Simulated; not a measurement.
Consider As6CO (slab).

Input

```
crystal:
  lattice:
    - [3.7842262348, 0.0, 0.0]
    - [-1.8921131174, 3.277236053, 0.0]
    - [0.0, 0.0, 28.1643531242]
  atoms:
    - { symbol: As, position: [0.3333333333, 0.6666666667, 0.301799937] }
    - { symbol: As, position: [0.6666666667, 0.3333333333, 0.3474562128] }
    - { symbol: As, position: [0.0, 0.0, 0.4212501091] }
    - { symbol: As, position: [0.3333333333, 0.6666666667, 0.4668280573] }
    - { symbol: As, position: [0.6666666667, 0.3333333333, 0.5418646618] }
    - { symbol: As, position: [0.0, 0.0, 0.5882446694] }
    - { symbol: C, position: [0.0, 0.0, 0.6592564193] }
    - { symbol: O, position: [0.0, 0.0, 0.7000881755] }
basis:
  ecutwfc: 420
kpoints:
  mp_grid: { grid: [9, 9, 1] }
hamiltonian:
  xc: pbe
  dispersion: d3bj
scf:
  occupations: { method: gaussian, width: 0.1 }
output:
  forces: true
  eigenvalues: true
  write_density: true
  write_potential: true
  elf: true
  volumetric_format: npy
relax:
  adjacent_minimum: "off"
  f_tol: 0.03
  max_steps: 70
  constraints: [{ sites: [0, 1, 2] }]
efield:
  axis: 3
  dipole_correction: true
  ramp_width: 0.04
```

Command:

```sh
dft run input.yaml --threads 1 --pin off --max-ram 3072MiB --backend cpu --events-out ev --progress --plain --runs-dir out
```

The fields are those of the relaxed geometry.

The calculation used an electronic-structure code, DFT PBE+D3(BJ), scalar-relativistic, plane waves, PAW.

Question: What will maps of the valence pseudo-density and electron localisation function show?

Answer: C–O (1.14 Å): ρ at the midpoint is about 4.2 e/Å³; the ELF peaks at about 0.85 between the atoms.

Question: Does the calculation make it a metal, or give it a gap?

Answer: It has no gap at the Fermi level in this calculation.

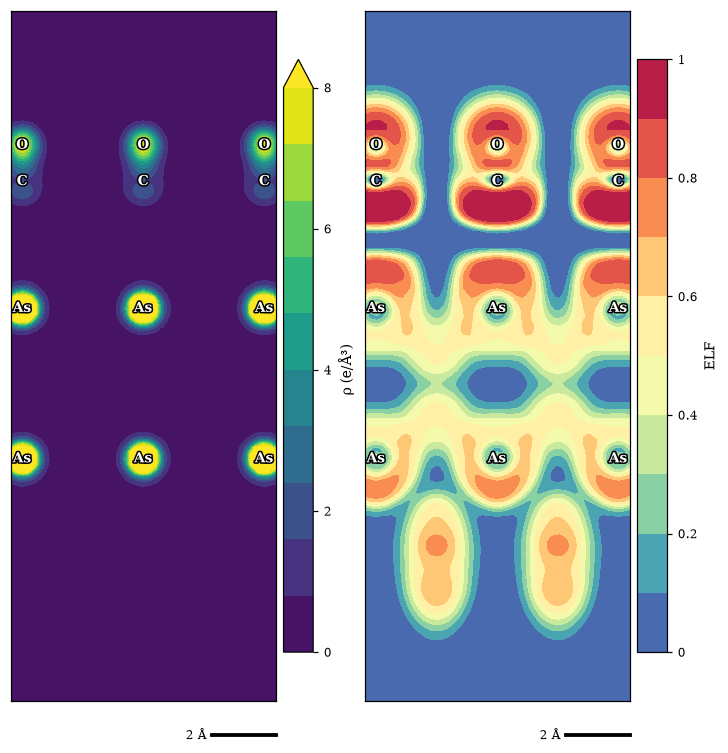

Computed valence pseudo-density and electron localisation function on the (11̄0) plane of the calculation cell, a cut from vacuum to vacuum, in this order. 

In a PAW calculation such maps are meaningful between the atoms, not at the nuclei.

Run time: the PBE+D3(BJ) relaxation behind this (8 atoms in its input) took 3.1 min of wall time on one thread of Intel Xeon 6975P-C (Granite Rapids), with a peak memory of 0.67 GiB. The host was shared, so the time is rough. The program was a development build.
